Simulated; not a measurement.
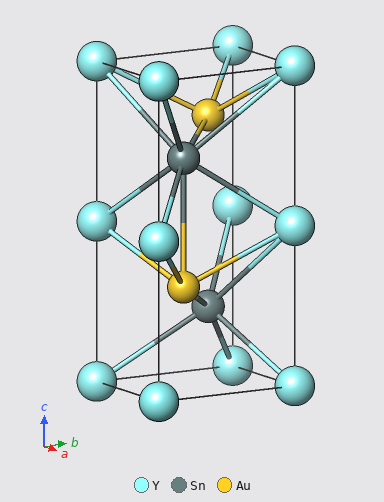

This ball-and-stick model is shown slightly off an axis. The conventional unit cell is drawn as a box.

The box has a = 4.64 Å, b = 4.64 Å, c = 7.37 Å, α = 90.00°, β = 90.00°, γ = 120.00°.

Contacts drawn as bonds: Au–Sn up to 3.10 Å, Au–Y up to 3.34 Å, Sn–Y up to 3.42 Å (cut-off distances).

### Work out the formula from the picture.

YSnAu. The cell holds 2 Y, 2 Sn, 2 Au, counting shared atoms by their share.

### What space-group symmetry does the structure have?

P6_3mc (No. 186), with Y on 2a, Sn on 2b and Au on 2b.

Starting structure: a structure as deposited in the Crystallography Open Database. Earlier steps of the study may have refined or changed the cell and positions. It was the input of a calculation with the program.

Timing: the run behind this (6 atoms in its input) took 6.2 min of wall time on 2 threads (processor not recorded). The program was a development build.
